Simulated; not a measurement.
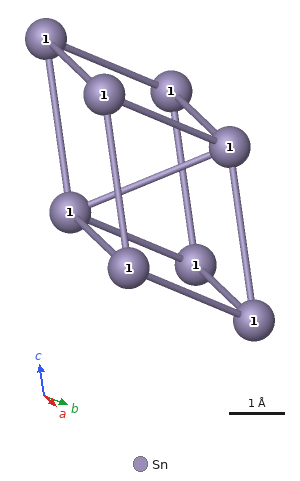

Energy scan for solid Sn (Immm), in which the cell is strained along z alone, with the atoms kept at their fractional coordinates. x, y and z are the Cartesian axes of the input. The picture shows the reference cell. Style: ball-and-stick. Shown: the cell of the calculation, slightly off an axis.

These are results of DFT PBEsol+D3(BJ), scalar-relativistic, plane waves, PAW, not measurements. (plane-wave cutoff 420 eV; k-point mesh 24 × 24 × 24; occupations gaussian; smearing width 0.15 eV; no spin polarisation). Energies (free energies at the smearing named) are counted from the relaxed crystal.

```xyz
1
Lattice="-1.8222 1.7305 1.9868 1.8222 -1.7305 1.9868 1.8222 1.7305 -1.9868" Properties=species:S:1:pos:R:3 pbc="T T T"
Sn    0.0000    0.0000    0.0000
```

Question: Predict the energy profile (the strain: −0.0600, −0.0450, −0.0300, −0.0150, 0.0000, 0.0150, 0.0300, 0.0450, 0.0525, 0.0600).

Answer:
| strain | energy change (meV/atom) |
| --- | --- |
| −0.0600 | 18.1 |
| −0.0450 | 9.3 |
| −0.0300 | 3.6 |
| −0.0150 | 0.6 |
| 0.0000 | 0.0 |
| 0.0150 | 1.5 |
| 0.0300 | 4.8 |
| 0.0450 | 9.8 |
| 0.0525 | 12.8 |
| 0.0600 | 16.3 |

Of the computed points the lowest is at the strain 0.00, 0.0 meV/atom. The end points stand at 18.1 meV/atom (−0.06) and 16.3 meV/atom (0.06). The curvature at zero strain, (1/V) d²E/dε², is about 60 GPa; it is C₃₃ with clamped ions. The distortion keeps the space group Immm. At the strain −0.06 the cell of the drawing goes a 3.203 → 3.131 Å, b 3.203 → 3.131 Å, c 3.203 → 3.131 Å, α 110.7° → 108.8°, β 114.6° → 112.9°, γ 103.3° → 106.8°.

Run times: 10 of the runs behind this (PBEsol+D3(BJ) single point) needed 30 to 35 s of wall time each (median 32 s), on one thread of Arm Neoverse V1. Launch command: `dft run input.yaml --threads 1 --pin off --max-ram 2560MiB --backend cpu --events-out ev --progress --plain --runs-dir out`. The hosts were shared with other jobs. The program was a development build.
